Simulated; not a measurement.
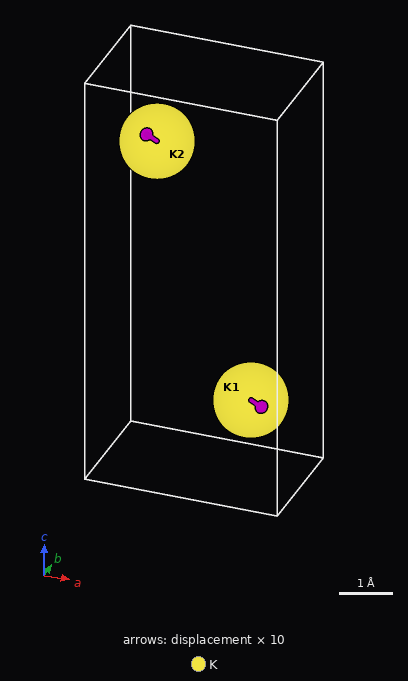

This is a relaxation of a crystal of K (set up in Cmcm). The starting structure is drawn; purple arrows show the displacements (the part carried along by the change of the cell is left out), magnified 10 times.

A ball-and-stick model of the cell of the calculation, seen slightly off an axis.

Computed with an electronic-structure code, DFT PBEsol, scalar-relativistic, plane waves, PAW.

The input:
```yaml
crystal:
  lattice:
    - [2.43796235, -4.04761045, 0.0]
    - [2.43796235, 4.04761045, 0.0]
    - [0.0, 0.0, 7.81179801]
  atoms:
    - { symbol: K, position: [0.82061302, 0.17938698, 0.25] }
    - { symbol: K, position: [0.17938698, 0.82061302, 0.75] }
basis:
  ecutwfc: 420
kpoints:
  mp_grid: { grid: [10, 10, 6] }
hamiltonian:
  xc: pbesol
scf:
  occupations: { method: gaussian, width: 0.1 }
output:
  forces: true
  stress: true
  eigenvalues: true
relax:
  adjacent_minimum: "off"
  f_tol: 0.005
  max_steps: 80
  cell: { stress_tol: 0.05 }
```

> What happened in the run?

After 6 accepted moves (7 points after the start) the energy has fallen by 11.0 meV per cell of the calculation. Largest force component: 0.0019 eV/Å at the start, under 0.0001 eV/Å at the end. Pressure: −0.26 GPa at the start and 0.00 GPa at the end. At 1 point the geometry stayed and the basis and grid were re-selected for the new cell (energy shift of less than 0.05 meV per cell of the calculation at most each time). The largest moves relative to the cell, 0.083 Å, are those of K1 and K2. K1 goes along [1 −1 0]. The volume changes by −7.7 %, with a = b 4.725 → 4.660 Å (−1.4 %), c 7.812 → 7.528 Å (−3.6 %), γ 117.9° → 119.5°. The space group, which depends on the tolerance, stays Cmcm (No. 63).

A run of the PBEsol cell relaxation behind this (2 atoms in its input) took 89 s (wall time) on one thread of Arm Neoverse V2, with a peak memory of 0.52 GiB. The command was `dft run input.yaml --threads 1 --pin off --max-ram 2560MiB --backend cpu --events-out ev --progress --plain --runs-dir out`. The host was shared, so the time is rough. The program was a development build.
